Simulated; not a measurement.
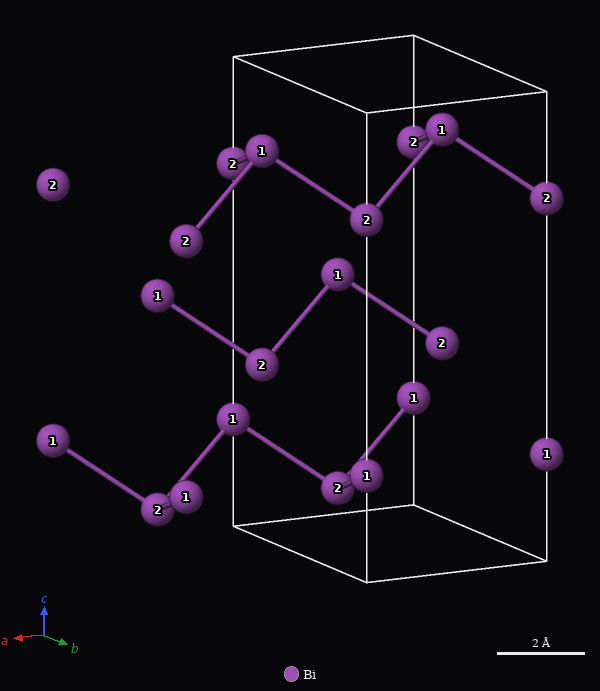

The starting point is a symmetric starting cell of Bi (made from another compound by putting Bi in place of As). The picture is a ball-and-stick view of the conventional cell (3 times the calculation's cell), repeated 2 × 1 × 1 with one cell outlined, seen from a free direction. Lengths and directions refer to the drawn axes.

Level of theory: DFT PBE, scalar-relativistic, plane waves, PAW. (plane-wave cutoff 420 eV; k-point mesh 12 × 12 × 12; occupations gaussian; smearing width 0.1 eV; no spin polarisation)

Now this is done to it. All lengths are scaled by −2.5 % (volume −7.2 %), the atoms keeping their fractional coordinates. No relaxation follows. The starting cell wasn't computed here and needn't be at equilibrium, so the pressure needn't be due to the change alone.

Question: Predict the response.

Answer: Some distances before and after: Bi–Bi 2.884 → 2.813 Å. The space group stays R-3m (No. 166). The pressure is 18.6 GPa (not all of it need come from the change, since the unchanged cell can be under pressure at this level too). The principal stresses (compression positive) are 15.3 GPa along c and 20.3 GPa across it. The largest forces, 2.5 eV/Å, act on Bi1 and Bi2; on Bi1 it points along +c.

The changed structure in the same view:

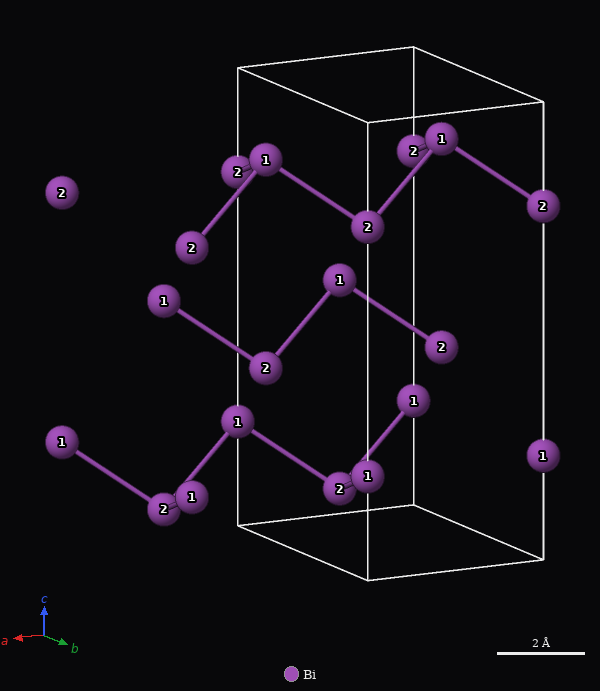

Run time: the PBE single point behind this (2 atoms in its input) took 20 s of wall time on one thread (processor not recorded). The command was `dft run input.yaml --threads 1 --pin off --max-ram 1331MiB --backend cpu --events-out ev --progress --plain --runs-dir out`. The program was a development build.
